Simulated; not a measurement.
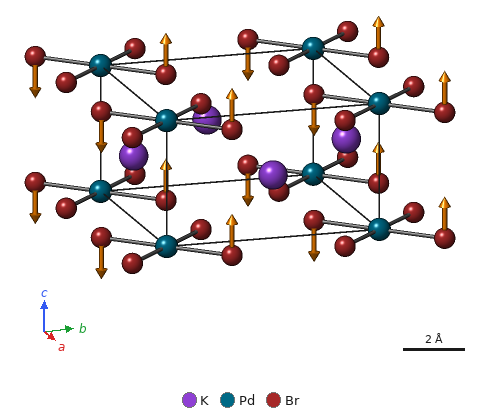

The lowest optical mode of crystalline K₂PdBr₄, space group P4/mmm (No. 123), at the zone centre. Displacements are drawn as orange arrows; their common scale and sign are arbitrary. A ball-and-stick model of the cell of the calculation, seen slightly off an axis. Only the shorter bonds are drawn.

Level of theory: DFT PBEsol, scalar-relativistic, plane waves, PAW. Set-up: plane-wave cutoff 420 eV; k-point mesh 4 × 4 × 6; occupations gaussian; smearing width 0.05 eV; no spin polarisation.

Frequencies are those without the non-analytic (LO–TO) term.

> Is this crystal at a minimum with respect to the drawn distortion?

Yes: this softest mode has a real frequency, and so have all others here. That speaks for this wave vector alone: the rest of the zone isn't judged here. This is the E_g mode (doubly degenerate; one member of the set is drawn) at 48 cm⁻¹, the lowest optical level, Raman-active by symmetry. The K and Pd atoms stay at rest; atoms of one kind move against one another, with no net shift of their sublattice.

The PBEsol phonon run behind this took 62 s of wall time on 2 threads of Arm Neoverse V2, with a peak memory of 0.7 GiB. Command: `dft run input.yaml --threads 2 --pin off --max-ram 5120MiB --backend cpu --events-out ev --progress --plain --runs-dir out`. The host was shared with other jobs. The program was a development build.
